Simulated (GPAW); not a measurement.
Crystal: ZnO, an entry of the Crystallography Open Database, as set up for an electronic-structure calculation.

Space group F-43m (No. 216). a = 4.629 Å, b = 4.629 Å, c = 4.629 Å, α = 90.00°, β = 90.00°, γ = 90.00°
```
atom  site  symmetry       x       y       z
  Zn    4a      -43m  0.0000  0.0000  0.0000
   O    4c      -43m  0.2500  0.7500  0.7500
```

Question: What does its first Brillouin zone look like, and which path through it is standard?

Answer: It has a face-centred cubic lattice (cF; extended symbol cF2). The zone is a truncated octahedron in its combinatorial type: 14 faces (6 with 4 edges, 8 with 6 edges), 36 edges, 24 vertices. Path: Γ–X–U | K–Γ–L–W–X.

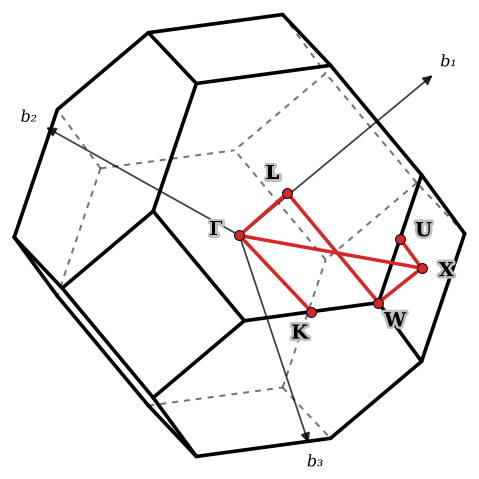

Labels and path follow the convention of Hinuma et al. (2017), as computed by seekpath; the arrows show the directions of the reciprocal primitive vectors b₁, b₂, b₃, in which coordinates are given; lengths include the factor 2π.

```
point   k₁   k₂   k₃  length of k (1/Å)
    Γ    0    0    0              0.000
    X  1/2    0  1/2              1.357
    L  1/2  1/2  1/2              1.176
    W  1/2  1/4  3/4              1.518
    K  3/8  3/8  3/4              1.440
    U  5/8  1/4  5/8              1.440
```

The PBE single point behind this (2 atoms in its input) took 16 s (wall time) on one thread of Intel Xeon 6975P-C (Granite Rapids). The host was shared with other jobs.
